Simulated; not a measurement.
Consider Te₄Mo₃.

Input file:

```
crystal:
  lattice:
    - [5.0894994403, 2.9384238719, 3.89133]
    - [-5.0894994403, 2.9384238719, 3.89133]
    - [0.0, -5.8768477438, 3.89133]
  atoms:
    - { symbol: Te, position: [0.29112, 0.29112, 0.29112] }
    - { symbol: Te, position: [0.70888, 0.70888, 0.70888] }
    - { symbol: Te, position: [0.87742, 0.61856, 0.24499] }
    - { symbol: Te, position: [0.24499, 0.87742, 0.61856] }
    - { symbol: Te, position: [0.61856, 0.24499, 0.87742] }
    - { symbol: Te, position: [0.12258, 0.38144, 0.75501] }
    - { symbol: Te, position: [0.75501, 0.12258, 0.38144] }
    - { symbol: Te, position: [0.38144, 0.75501, 0.12258] }
    - { symbol: Mo, position: [0.95521, 0.25991, 0.08152] }
    - { symbol: Mo, position: [0.08152, 0.95521, 0.25991] }
    - { symbol: Mo, position: [0.25991, 0.08152, 0.95521] }
    - { symbol: Mo, position: [0.04479, 0.74009, 0.91848] }
    - { symbol: Mo, position: [0.91848, 0.04479, 0.74009] }
    - { symbol: Mo, position: [0.74009, 0.91848, 0.04479] }
kpoints:
  mp_grid: { grid: [5, 5, 5] }
scf:
  occupations: { method: fermi_dirac, width: 0.05 }
hamiltonian:
  xc: pbe
  pseudopotentials: { kind: paw, frozen_core: stored }
output:
  forces: true
  stress: true
  populations: true
  efg: { quadrupole_moments_barn: { Mo: -0.022 } }
  write_density: true
  write_potential: true
  elf: true
  volumetric_format: npy
relax:
  f_tol: 0.02
  max_steps: 60
```

Launched as:

```sh
dft run input.yaml --threads 1 --pin off --max-ram 3072MiB --backend cpu --events-out ev --progress --plain --runs-dir out
```

Below, planes, directions and counts refer to the conventional cell (a = 10.18 Å, b = 10.18 Å, c = 11.67 Å, α = 90.00°, β = 90.00°, γ = 120.00°).

The fields are those of the relaxed geometry.

Space group R-3; computed pressure about 2 GPa in this cell; computed without spin polarisation.

The calculation used DFT, PBE, plane-wave PAW, default files, scalar-relativistic, frozen cores.

### Predict the valence pseudo-density and electron localisation function between the atoms.

Te–Mo (2.73 Å): the density is about 0.41 e/Å³ at the midpoint; the ELF is about 0.40 at the midpoint.

### Does the calculation make it a metal, or give it a gap?

It has no gap at the Fermi level in this calculation; for some compounds with open d or f shells that is a failure of the functional, or of the magnetic order tried, and not a property.

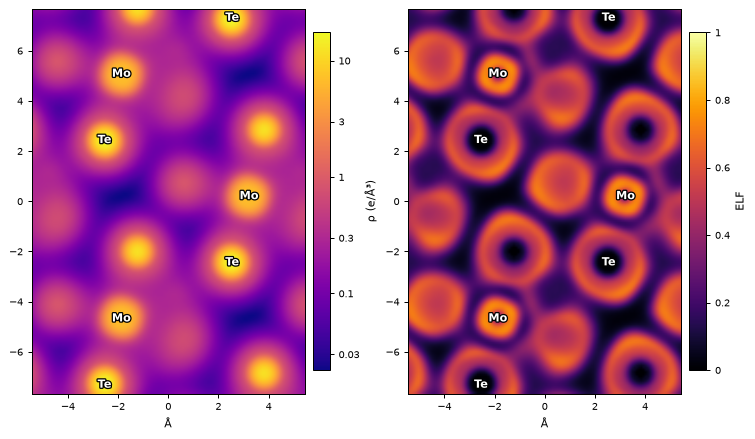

Computed valence pseudo-density and electron localisation function on the (101) plane of the conventional cell, in this order. Atoms just off the plane (Te, 0.3 Å away) can leave unmarked features too.

Time and hardware: the run behind this (14 atoms in its input) took 89 s (wall time) on one thread of AMD EPYC 9R45 (Zen 5), with a peak memory of 1.2 GiB. The host was shared with other jobs. The program was a development build.
